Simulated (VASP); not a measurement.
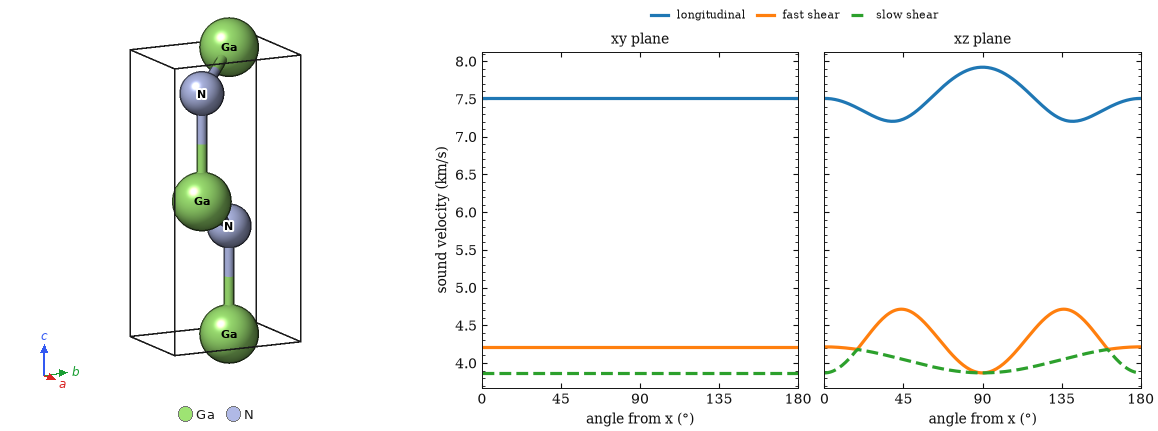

Figure. Sound velocities against the direction of travel in the xy and xz planes, from the elastic constants and the density for GaN, space group P6_3mc (No. 186). The cell is drawn beside the plot.

The cell shown is the relaxed one, at which the result was read.

Along x the longitudinal wave runs at 7.51 km/s and the transverse ones at 4.21 and 3.87 km/s; along y the longitudinal wave runs at 7.51 km/s and the transverse ones at 4.21 and 3.87 km/s; along z the longitudinal wave runs at 7.92 km/s and the transverse ones at 3.87 and 3.87 km/s; along x + y they run at 7.51, 4.21 and 3.87 km/s (density 6.13 g/cm³). Over all directions E runs from 247 to 349 GPa, a ratio of 1.41. E is 289 GPa along x, 289 GPa along y and 349 GPa along z, and 248 GPa along the body diagonal x + y + z. The Hill averages are K = 189 GPa and G = 108 GPa; K/G = 1.75.

Computed with VASP 6.6.1: plane-wave DFT, no spin polarisation; elastic constants in Voigt order on the axes of the given cell. Level: PBEsol.

```csv
setting,value
k mesh,12×12×5
occupations,Gaussian
smearing width,0.03 eV
potentials,"VASP PAW PBE potentials, recommended"
wave cutoff,600 eV
read at,relaxed cell
```

Starting cell:
```xyz
4
Lattice="3.1802 0.0000 0.0000 -1.5901 2.7541 0.0000 0.0000 0.0000 5.1827" Properties=species:S:1:pos:R:3 pbc="T T T"
Ga    0.0000    1.8361    5.1787
Ga    1.5901    0.9180    2.5873
N     0.0000    1.8361    1.9475
N     1.5901    0.9180    4.5389
```

Time and hardware: the PBEsol elastic-constant run behind this (4 atoms in its input) needed 13 min of wall time on 2 MPI ranks of Intel Xeon 6975P-C (Granite Rapids). Launch command: `mpirun -np 2 vasp_std > vasp.out`. The host was shared with other jobs, which can slow a run.
